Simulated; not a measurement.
**Geometry relaxation, with input and output: Al**

The run: geometry relaxation of Al (Immm, 3 atoms in the cell). Method and program: DFT PBE, scalar-relativistic, plane waves, PAW.

The structure derives from an entry of the Crystallography Open Database. It belongs to a series of runs on one base structure; here: film's bulk on the substrate's plane, third vector and atoms relaxed.

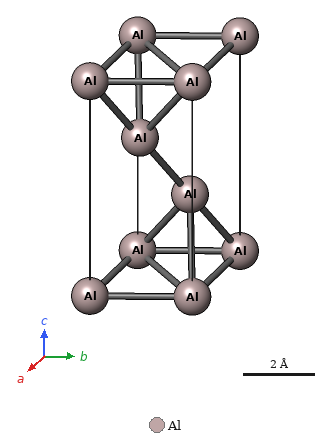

Fig. 1: The input geometry (ball-and-stick view of the reduced cell, seen at an oblique angle).

### Input file
```yaml
crystal:
  lattice:
    - [5.0976115221, 0.0, 0.0]
    - [0.0, 7.2091113503, 0.0]
    - [-2.5488057611, 0.0, 1.3786557235]
  atoms:
    - { symbol: Al, position: [0.0, 0.0, 0.0] }
    - { symbol: Al, position: [0.3333333333, 0.6666666667, 0.0] }
    - { symbol: Al, position: [0.6666666667, 0.3333333333, 0.0] }
basis:
  ecutwfc: 420
kpoints:
  mp_grid: { grid: [7, 5, 24] }
hamiltonian:
  xc: pbe
scf:
  occupations: { method: gaussian, width: 0.1 }
output:
  forces: true
  stress: true
  eigenvalues: true
relax:
  adjacent_minimum: "off"
  f_tol: 0.01
  max_steps: 50
  cell: { fix: [a, b, gamma], stress_tol: 0.1 }
```

Launch command:
```bash
dft run input.yaml --threads 4 --pin off --max-ram 10240MiB --backend cpu --events-out ev --progress --plain --runs-dir out
```

### Output
```
Error: lattice basis is severely non-reduced: shortest translation is 2.7573 Å, but the {-1,0,1}³ search on the as-given basis sees 2.8978 Å — symmetry detection works on the as-given basis, and so does FFT-grid sizing under basis.fft_grid_basis: typed, and both would misbehave. In the place of this lattice type its Niggli-reduced vectors on the same Cartesian axes, the atoms on those, and anew each key that counts along a vector, names one or is in fractions of them (kpoints.mp_grid, say): crystal.lattice as [[1.000000082740371e-10, 0.0, -2.757311447], [2.548805761, 0.0, 1.3786557235], [-0.0, -7.2091113503, 0.0]], beside which a position_ang stands as typed where every site is listed (a space_group stands on the vectors as typed: list the sites without space_group, setting, wyckoff and reduce_to_primitive, each atom with the label, spin and spin_axis that the deck lays on it (of what crystal.checkpoint laid, a slab's crystal.periodic is typed too, moments by species go under magnetization.per_species, and crystal.checkpoint is left out, with its crystal.structure_sha256), the indices of each constraint's lattice_plane and lattice_line anew on the vectors typed and, beside defects or a charge, the host under crystal.host (listed sites name none))
```

### What the run reported

| quantity | value |
| --- | --- |
| outcome | refused by the program |
| space group (tolerance 0.01 Å) | Immm (71) |
| hardware | 4 threads of AMD EPYC (Zen 3), 32 GiB of memory available, shared host |

### Diagnosis

The program refused the input: “lattice basis is severely non-reduced: shortest translation is 2.7573 Å, but the {-1,0,1}³ search on the as-given basis sees 2.8978 Å — symmetry detection works on the as-given basis, and so does FFT-grid sizing under basis.fft_grid_basis: typed, and both would misbehave …”

Timing: the PBE cell relaxation behind this (3 atoms in its input) lasted 0.06 s of wall time on 4 threads of AMD EPYC 7R43 (Zen 3). The machine was shared, and the program was a development build.
